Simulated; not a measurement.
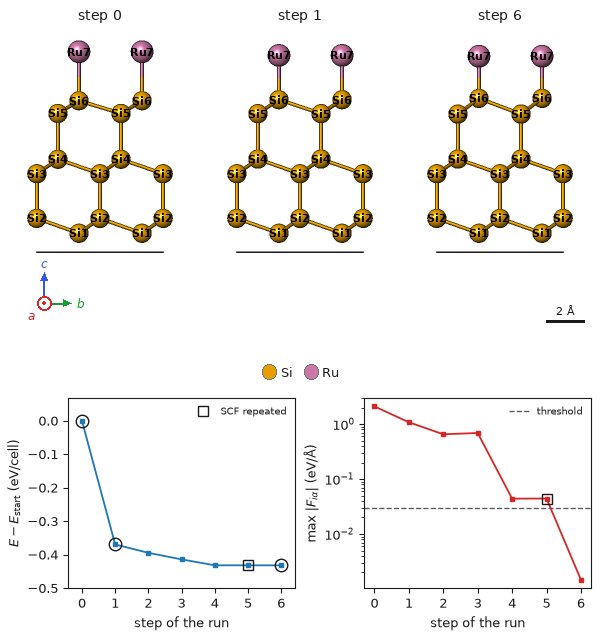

Frames of a constrained relaxation of a slab of composition Si6Ru (cut from the Fd-3m phase), marked on the history of the run. The picture is a ball-and-stick view of the 1 × 2 repeat of the cell, outlined in the plane, without the vacuum, seen along the a axis.

Case: Ru put at a top Si site. The slab is the (1 1 1) face of Si with Ru on it. 3 atoms are held fixed.

Level of theory: DFT PBEsol, scalar-relativistic, plane waves, PAW. Settings: plane-wave cutoff 420 eV; k-point mesh 9 × 9 × 1; occupations gaussian; smearing width 0.05 eV; collinear spin; dipole correction; atoms relaxed in a fixed cell; force threshold 0.03 eV/Å; at most 70 steps.

Describe the path.

Ru7 moves most: 0.24 Å along the normal (−c). Largest moves by element: Ru 0.24 Å, Si 0.12 Å. The cell stays as it was. Some distances before and after: Si6–Ru7 2.580 → 2.221 Å, Si5–Si6 2.318 → 2.368 Å, Si4–Si5 2.412 → 2.366 Å. Among the angles between lasting bonds that change: Si4–Si5–Si6 106.9° → 110.5°, Si5–Si6–Ru7 106.9° → 110.5°, Si6–Si5–Si6 111.9° → 108.4°. After 5 accepted moves (6 points after the start) the energy has fallen by 0.432 eV per cell of the calculation. Largest force component left free by the constraints: 2.1 eV/Å at the start, 0.0015 eV/Å at the end. 1 step only repeated the SCF at the same geometry. Cost: 3.2 min on 1 thread of Intel(R) Xeon(R) Processor @ 2.70GHz, with other jobs on the host, peak memory 0.66 GiB. From step 0 to 1: Ru7 moves most (0.19 Å), energy −0.369 eV per cell of the calculation. From step 1 to 6: Si6 moves most (0.07 Å), energy −62.5 meV per cell of the calculation.

Limits of the set-up: the periodic images lie only 3.8 Å apart, so the values are limited by the cell's size.
